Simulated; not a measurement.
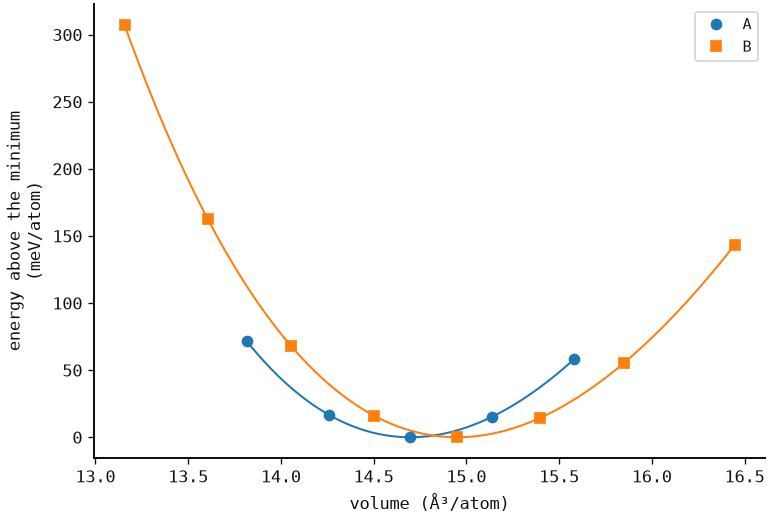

The figure compares two calculations of the energy above the minimum against volume, each curve from its own zero. The first is for Re, space group P6_3/mmc (No. 194).

The cell holds 2 atoms.

How it was computed, with an electronic-structure code: third-order Birch-Murnaghan fit to density functional energies at scaled volumes of the given relaxed cell, shape and atoms relaxed at each volume; energies count from the fitted minimum; plane waves with PAW datasets, Γ-centred k mesh. Level: PBE, no spin polarisation.

| setting | value |
| --- | --- |
| wave cutoff | 420 eV |
| k mesh | 18×18×10 |
| occupations | Gaussian |
| smearing width | 0.1 eV |

In the second, the level changes from PBE to r2SCAN. The second calculation uses wave cutoff 500.0 eV.

Which of A and B is the second calculation, and what did the change do?

Answer. A. The equilibrium volume falls from 14.95 to 14.70 Å³/atom (−1.7 %) and the bulk modulus rises from 364 to 389 GPa (+6.9 %).

For PBE, limits of the calculation: far from the equilibrium volume.

V0 and the bulk modulus come from third-order Birch–Murnaghan fits.

Run times: 13 of the runs behind this (inputs of 2 atoms) took 13 to 64 s of wall time each (median 28 s), on one thread of Arm Neoverse V1 or Arm Neoverse V2. Among them: PBE fixed-volume relaxation (7 runs), 13 to 28 s each; r2SCAN cell relaxation, 64 s. This isn't a like-for-like benchmark. The hosts were shared with other jobs. The program was a development build.
